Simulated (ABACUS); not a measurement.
**Single-point calculation at one volume of an equation of state of NaHF$_{2}$ (part 2 of 2)**

The same run, continued: NaHF$_{2}$ (R-3m, 4 atoms in the cell); Kohn-Sham DFT of a periodic cell, PBE, PseudoDojo NC SR 0.4.1 PBE standard, no spin polarisation (ABACUS 3.10.1); cutoff 1210.91 eV, 9×9×9 k-mesh, fermi-dirac of 0.05 eV. The structure derives from an entry of the Crystallography Open Database. It belongs to a series of runs on one base structure; here: volume scaled by 0.96.

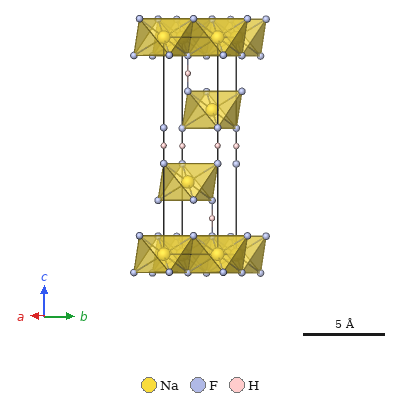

**Figure 1.** The input geometry (polyhedral view of the cell 3 times as large as that of the calculation, set on its symmetry axes, seen at an oblique angle; polyhedra are completed across the faces of the cell).

What the program printed, continued
```
----------------------------------------------------------
 E_KohnSham     -191.5133680974      -2605.6730492967
 E_Harris       -193.7002053186      -2635.4264961030
 E_Fermi        0.1009228079         1.3731252458
----------------------------------------------------------

 PW ALGORITHM --------------- ION=   1  ELEC=   3--------------------------------

 Density error is 0.00266913852816
                          Error Threshold = 0.000432741123002
----------------------------------------------------------
     Energy           Rydberg                 eV
----------------------------------------------------------
 E_KohnSham     -191.5348262258      -2605.9650021108
 E_Harris       -191.2009690493      -2601.4226421919
 E_Fermi        0.1056702248         1.4377171669
----------------------------------------------------------

 PW ALGORITHM --------------- ION=   1  ELEC=   4--------------------------------

 Density error is 4.7619542247e-05
                          Error Threshold = 1.1121410534e-05
----------------------------------------------------------
     Energy           Rydberg                 eV
----------------------------------------------------------
 E_KohnSham     -191.5351016578      -2605.9687495548
 E_Harris       -191.5523460454      -2606.2033714852
 E_Fermi        0.1153420426         1.5693089987
----------------------------------------------------------

 PW ALGORITHM --------------- ION=   1  ELEC=   5--------------------------------

 Density error is 5.21664440464e-06
                          Error Threshold = 1.98414759363e-07
----------------------------------------------------------
     Energy           Rydberg                 eV
----------------------------------------------------------
 E_KohnSham     -191.5351157361      -2605.9689411002
 E_Harris       -191.5247257253      -2605.8275777512
 E_Fermi        0.1160436614         1.5788550116
----------------------------------------------------------

 PW ALGORITHM --------------- ION=   1  ELEC=   6--------------------------------

 Density error is 9.30738356919e-08
                          Error Threshold = 2.17360183527e-08
----------------------------------------------------------
     Energy           Rydberg                 eV
----------------------------------------------------------
 E_KohnSham     -191.5351168024      -2605.9689556086
 E_Harris       -191.5318634332      -2605.9246912493
 E_Fermi        0.1166966974         1.5877400228
----------------------------------------------------------

 PW ALGORITHM --------------- ION=   1  ELEC=   7--------------------------------

 Density error is 1.01972610018e-08
                          Error Threshold = 3.87807648716e-10
----------------------------------------------------------
     Energy           Rydberg                 eV
----------------------------------------------------------
 E_KohnSham     -191.5351168438      -2605.9689561716
 E_Harris       -191.5347954572      -2605.9645834825
 E_Fermi        0.1167581727         1.5885764362
----------------------------------------------------------

 PW ALGORITHM --------------- ION=   1  ELEC=   8--------------------------------

 Density error is 3.99443062203e-10
                          Error Threshold = 4.24885875074e-11
----------------------------------------------------------
     Energy           Rydberg                 eV
----------------------------------------------------------
 E_KohnSham     -191.5351168468      -2605.9689562120
 E_KS(sigma->0) -191.5351168468      -2605.9689562120
 E_Harris       -191.5351966651      -2605.9700421961
 E_band         -24.6095413913       -334.8299880879
 E_one_elec     -124.7537704260      -1697.3621247773
 E_Hartree      71.9922409389        979.5046885573
 E_xc           -36.8185446007       -500.9419986360
 E_Ewald        -101.9550427590      -1387.1695213560
 E_entropy(-TS) 0.0000000000         0.0000000000
 E_descf        0.0000000000         0.0000000000
 E_exx          0.0000000000         0.0000000000
 E_Fermi        0.1167642200         1.5886587149
----------------------------------------------------------

 charge density convergence is achieved
 final etot is -2605.9689562 eV
 EFERMI = 1.5886587149 eV

 STATE ENERGY(eV) AND OCCUPATIONS    NSPIN == 1
 1/22 kpoint (Cartesian) = 0.0000 0.0000 0.0000 (4387 pws)
       1       -47.9464     0.00274348
       2       -22.1028     0.00274348
       3       -20.9119     0.00274348
       4       -19.8580     0.00274348
       5       -19.8580     0.00274348
       6       -19.6241     0.00274348
       7       -6.63225     0.00274348
       8       -2.04354     0.00274348
       9       -2.04354     0.00274348
      10       -1.74174     0.00274348
      11       -1.74174     0.00274348
      12       -1.66680     0.00274348
      13        5.63966    1.78526e-38
      14        12.0362        0.00000
      15        13.2737        0.00000
      16        16.7613        0.00000

 2/22 kpoint (Cartesian) = 0.032422 0.018719 0.0081915 (4392 pws)
       1       -47.9457      0.0164609
       2       -22.1047      0.0164609
       3       -20.8879      0.0164609
       4       -19.8604      0.0164609
       5       -19.8498      0.0164609
       6       -19.6492      0.0164609
       7       -6.59055      0.0164609
       8       -2.20281      0.0164609
       9       -2.06425      0.0164609
      10       -1.83006      0.0164609
      11       -1.75263      0.0164609
      12       -1.63762      0.0164609
      13        5.98202    1.13814e-40
      14        12.1264        0.00000
      15        13.4198        0.00000
      16        16.4274        0.00000

 3/22 kpoint (Cartesian) = 0.064844 0.037437 0.016383 (4396 pws)
       1       -47.9442      0.0164609
       2       -22.1094      0.0164609
       3       -20.8225      0.0164609
       4       -19.8663      0.0164609
       5       -19.8314      0.0164609
       6       -19.7154      0.0164609
       7       -6.48269      0.0164609
       8       -2.57378      0.0164609
       9       -2.11623      0.0164609
      10       -1.94480      0.0164609
      11       -1.77998      0.0164609
      12       -1.66949      0.0164609
      13        6.89048    1.46347e-48
      14        12.3116        0.00000
      15        13.8235        0.00000
      16        14.7317        0.00000

 4/22 kpoint (Cartesian) = 0.097265 0.056156 0.024575 (4409 pws)
       1       -47.9424      0.0164609
       2       -22.1146      0.0164609
       3       -20.7362      0.0164609
       4       -19.8730      0.0164609
       5       -19.8399      0.0164609
       6       -19.7730      0.0164609
       7       -6.35538      0.0164609
       8       -2.95030      0.0164609
       9       -2.17458      0.0164609
      10       -2.02116      0.0164609
      11       -1.81069      0.0164609
      12       -1.75902      0.0164609
      13        8.12923    2.54560e-59
      14        12.1380        0.00000
      15        13.6379        0.00000
      16        14.3099        0.00000

 5/22 kpoint (Cartesian) = 0.12969 0.074875 0.032766 (4401 pws)
       1       -47.9412      0.0164609
       2       -22.1178      0.0164609
       3       -20.6693      0.0164609
       4       -19.8965      0.0164609
       5       -19.8774      0.0164609
       6       -19.7703      0.0164609
       7       -6.26904      0.0164609
       8       -3.17798      0.0164609
       9       -2.21223      0.0164609
      10       -2.03877      0.0164609
      11       -1.84833      0.0164609
      12       -1.83050      0.0164609
      13        9.46927    5.83863e-71
      14        11.0177    2.07432e-84
      15        13.8847        0.00000
      16        14.5390        0.00000

 6/22 kpoint (Cartesian) = 0.0000 0.037437 0.016383 (4382 pws)
       1       -47.9457      0.0164609
       2       -22.1020      0.0164609
       3       -20.8899      0.0164609
       4       -19.8604      0.0164609
       5       -19.8501      0.0164609
       6       -19.6516      0.0164609
       7       -6.57049      0.0164609
       8       -2.19146      0.0164609
       9       -2.10041      0.0164609
      10       -1.84703      0.0164609
      11       -1.71365      0.0164609
      12       -1.66717      0.0164609
      13        6.02762    4.57240e-41
      14        11.8313        0.00000
      15        13.7481        0.00000
      16        16.5576        0.00000

[... levels at 16 further k points ...]

------------------------------------------------------------------------------------------
 TOTAL-FORCE (eV/Angstrom)
------------------------------------------------------------------------------------------
                       Na1         0.0000000000         0.0000000000         0.0000000000
                        F1         0.0000000000         0.0000000000         0.5564835616
                        F2         0.0000000000         0.0000000000        -0.5564835616
                        H1         0.0000000000         0.0000000000         0.0000000000
------------------------------------------------------------------------------------------

----------------------------------------------------------------
 TOTAL-STRESS (KBAR)
----------------------------------------------------------------
        24.5129764259        -0.0000000000        -0.0000000000
        -0.0000000000        24.5129764244         0.0000000002
        -0.0000000000         0.0000000002        75.4590580898
----------------------------------------------------------------
 TOTAL-PRESSURE: 41.495004 KBAR

 --------------------------------------------
 !FINAL_ETOT_IS -2605.9689562120274786 eV
 --------------------------------------------
```

Standard output
```
ABACUS v3.10.1

               Atomic-orbital Based Ab-initio Computation at UStc

%%%%%%%%%%%%%%%%%%%%%%%%%%%%%%%%%%%%%%%%%%%%%%%%%%%%%%%%%%%%%%%%%%%%%%%%%%%%%%%%%%%%%%%%%%%%%%%%%%%%%%%%%
 Warning: the number of valence electrons in pseudopotential > 1 for Na: [Ne] 3s1
 Pseudopotentials with additional electrons can yield (more) accurate outcomes, but may be less efficient.
 If you're confident that your chosen pseudopotential is appropriate, you can safely ignore this warning.
%%%%%%%%%%%%%%%%%%%%%%%%%%%%%%%%%%%%%%%%%%%%%%%%%%%%%%%%%%%%%%%%%%%%%%%%%%%%%%%%%%%%%%%%%%%%%%%%%%%%%%%%%

 UNIFORM GRID DIM        : 60 * 60 * 60
 UNIFORM GRID DIM(BIG)   : 60 * 60 * 60
 ---------------------------------------------------------
 Self-consistent calculations for electrons
 ---------------------------------------------------------
 SPIN    KPOINTS         PROCESSORS  THREADS
 1       85              4           4
 ---------------------------------------------------------
 Use plane wave basis
 ---------------------------------------------------------
 ELEMENT NATOM       XC
 Na      1
 F       2
 H       1
 ---------------------------------------------------------
 Initial plane wave basis and FFT box
 ---------------------------------------------------------
 -------------------------------------------
 SELF-CONSISTENT :
 -------------------------------------------
 START CHARGE      : atomic
 ITER       ETOT/eV          EDIFF/eV         DRHO
 DA1     -2.60452080e+03   0.00000000e+00   3.0254e-01
 DA2     -2.60567305e+03  -1.15225421e+00   1.0386e-01
 DA3     -2.60596500e+03  -2.91952814e-01   2.6691e-03
 DA4     -2.60596875e+03  -3.74744398e-03   4.7620e-05
 DA5     -2.60596894e+03  -1.91545437e-04   5.2166e-06
 DA6     -2.60596896e+03  -1.45083745e-05   9.3074e-08
 DA7     -2.60596896e+03  -5.63020675e-07   1.0197e-08
 DA8     -2.60596896e+03  -4.04400193e-08   3.9944e-10
----------------------------------------------------------------
 TOTAL-STRESS (KBAR)
----------------------------------------------------------------
        24.5129764259        -0.0000000000        -0.0000000000
        -0.0000000000        24.5129764244         0.0000000002
        -0.0000000000         0.0000000002        75.4590580898
----------------------------------------------------------------
 TOTAL-PRESSURE: 41.495004 KBAR
```

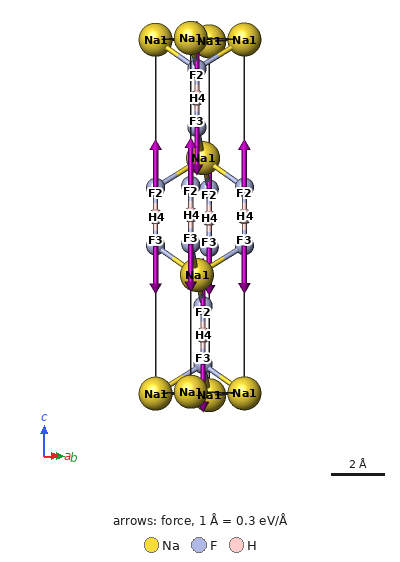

**Figure 2.** Forces on the atoms as pink arrows (ball-and-stick view of the cell 3 times as large as that of the calculation, set on its symmetry axes, seen at an oblique angle; atoms are numbered from 1 in the order of the input). The largest act on F2, F3 (0.56 eV/Å). The geometry is not a stationary point of this energy.

The run was set up as follows.

The input
```
INPUT_PARAMETERS
suffix              NaHF2
calculation         scf
basis_type          pw
pseudo_dir          ./
symmetry            1
dft_functional      pbe
ecutwfc             89
pseudo_rcut         10
nspin               1
nbands              16
ks_solver           dav
smearing_method     fd
smearing_sigma      0.00367493
scf_thr             1e-08
scf_nmax            100
mixing_type         broyden
mixing_beta         0.7
cal_force           1
cal_stress          1
kpar                4
```

File STRU
```
ATOMIC_SPECIES
Na 22.9898 Na.upf
F 18.9984 F.upf
H 1.0080 H.upf

LATTICE_CONSTANT
1.8897261246

LATTICE_VECTORS
1.7135241492 0.9893036288 4.5213888029
-1.7135241492 0.9893036288 4.5213888029
0.0000000000 -1.9786072577 4.5213888029

ATOMIC_POSITIONS
Direct

Na
0.0
1
0.0000000000 0.0000000000 0.0000000000 1 1 1

F
0.0
2
0.5824000000 0.5824000000 0.5824000000 1 1 1
0.4176000000 0.4176000000 0.4176000000 1 1 1

H
0.0
1
0.5000000000 0.5000000000 0.5000000000 1 1 1
```

File KPT
```
K_POINTS
0
Gamma
9 9 9 0 0 0
```

Command:
```bash
OMP_NUM_THREADS=1 mpirun -np 4 abacus > log
```

Results in brief

```tsv
quantity	value
outcome	converged
space group (tolerance 0.01 Å)	R-3m (166)
electrons treated	24
free energy	−2605.9690 eV
Fermi energy	1.589 eV
gap on the k-point mesh	7.15 eV
pressure	4.15 GPa
largest force (length of the vector)	0.556 eV/Å
hardware	4 threads of Intel Xeon @ 2.50GHz (Skylake/Cascade Lake), 16 GiB of memory available, shared host
```
